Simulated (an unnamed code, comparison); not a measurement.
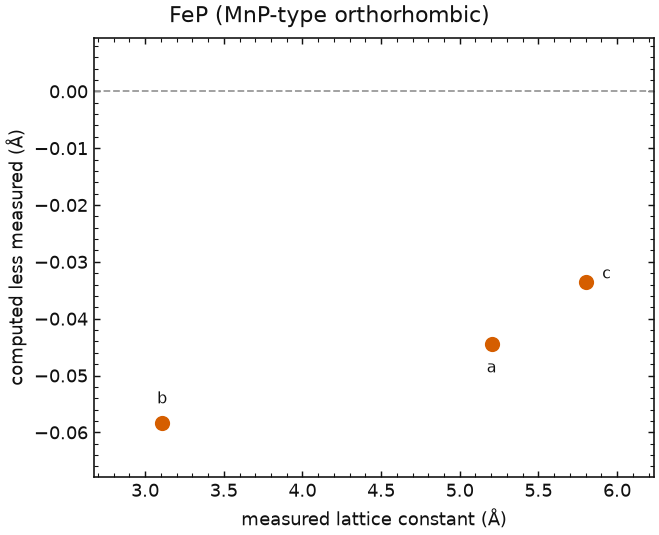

The figure shows the comparison of calculated and measured values of the lattice constant for FeP (MnP-type orthorhombic), space group Pnma (No. 62). The deviations are plotted against the measured values.

Computed with the unnamed code: density functional and related methods for the ideal system with static nuclei, beside a published experiment.

- method: PBE
- wave cutoff: 420 eV
- k mesh: 8x12x6

The measurement: powder X-ray diffraction; powder.

Question: How well does the calculation follow the measurement?

Answer: The mean deviation, computed less measured, is −0.045 Å and the mean absolute deviation 0.045 Å; every computed value is too low.

Question: Which value is missed most?

Answer: The largest miss is that of b: 3.050 computed against 3.108 Å measured.

Caveats: about the measurement of a: measurement temperature not stated; same axis in the same Pnma setting; measured at an unstated temperature, computed for static nuclei; about the measurement of b: measurement temperature not stated; same axis in the same Pnma setting; measured at an unstated temperature, computed for static nuclei; about the measurement of c: measurement temperature not stated; same axis in the same Pnma setting; measured at an unstated temperature, computed for static nuclei.

Notes kept with the whole set of runs made for this paper; some concern runs or levels that aren't shown here:
- the PBE run may lie on a higher electronic state than the lowest, so its differences and fits are less sure
- the r2SCAN run may lie on a higher electronic state than the lowest, so its differences and fits are less sure
- the PBE (300 eV and coarse mesh) run may lie on a higher electronic state than the lowest, so its differences and fits are less sure
- Runs in an order other than the parallel one start from the cell relaxed with parallel moments.
- Several PBE (300 eV and coarse mesh) runs start on purpose from the saved state of the run before and warn of a different spin seed; their moments stay within 0.005 μB of the ground state's.
- Several PBE runs start on purpose from the saved state of the run before and warn of a different spin seed; their moments stay within 0.005 μB of the ground state's.
- Several r2SCAN runs start on purpose from the saved state of the run before and warn of a different spin seed; their moments stay within 0.005 μB of the ground state's.
- The PBE (300 eV and coarse mesh) energy-volume fit is poor and is not used.

Cost: 4 of the runs behind this (unnamed code; inputs of 8 atoms) needed 2.3 to 12 min of wall time each, on 2 to 4 threads of various Arm Neoverse and Intel Xeon processors. For example: PBE cell relaxation, 2.3 min on 4 threads; r2SCAN cell relaxation, 12 min on 4 threads. Launch command of the longest: `dft run input.yaml --threads 4 --pin off --max-ram 10240MiB --backend cpu --events-out ev --progress --plain --runs-dir out`. Each time covers all that its run computed. The hosts were shared, and the unnamed code was a development build.
